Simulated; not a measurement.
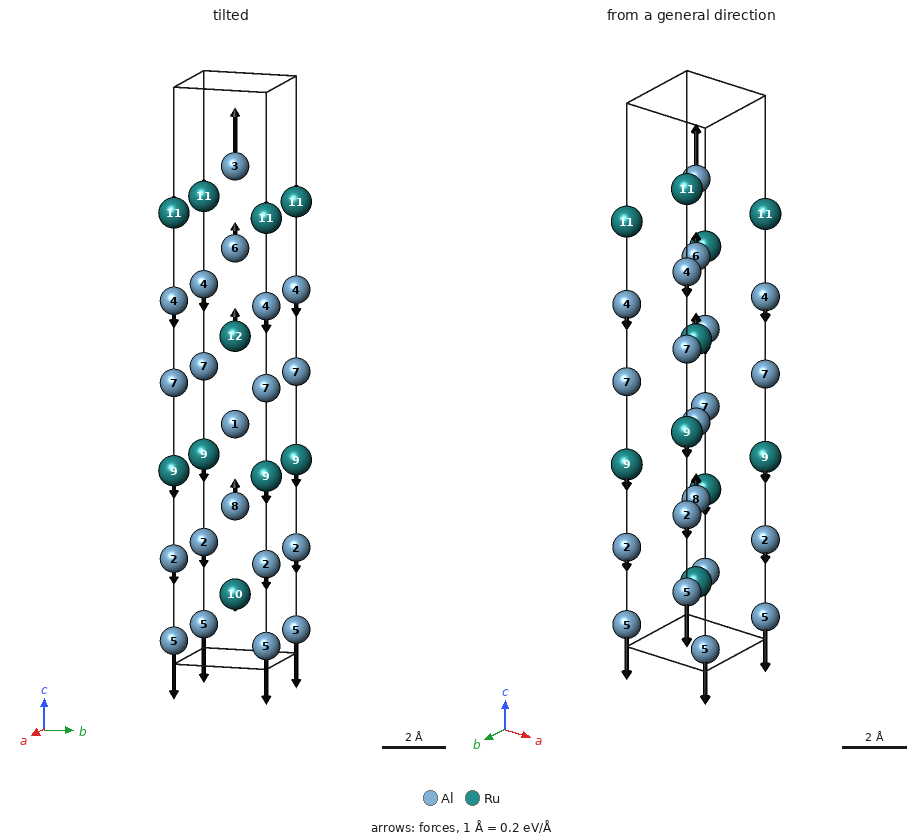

A spheres-only picture of a crystal structure, seen slightly off an axis and from a general direction. One simulation cell is framed, with atoms on its boundary repeated. The arrows are the computed forces on the atoms.

System: Al₂Ru. Method used: DFT PBEsol, scalar-relativistic, plane waves, PAW. It ran with wavefunction cutoff 420 eV, 15×15×3 k-mesh, Gaussian smearing of 0.15 eV, no spin polarisation.

**Is the structure at a minimum of the energy?**

No. The atoms still feel forces of up to about 0.3 eV/Å, far above a usual threshold of 0.01 to 0.03 eV/Å.

**Which atom is furthest from force balance?**

Al3 and Al5, about 0.3 eV/Å.

The initial geometry was a structure listed in the Materials Project. The crystal was then opened or pressed together across a cut. It was the input of a calculation with the program.

Cost: the PBEsol single point behind this (12 atoms in its input) needed 14 s of wall time on 2 threads of Intel Xeon Platinum 8488C (Sapphire Rapids), with a peak memory of 0.86 GiB. The host was shared, and the program was a development build.
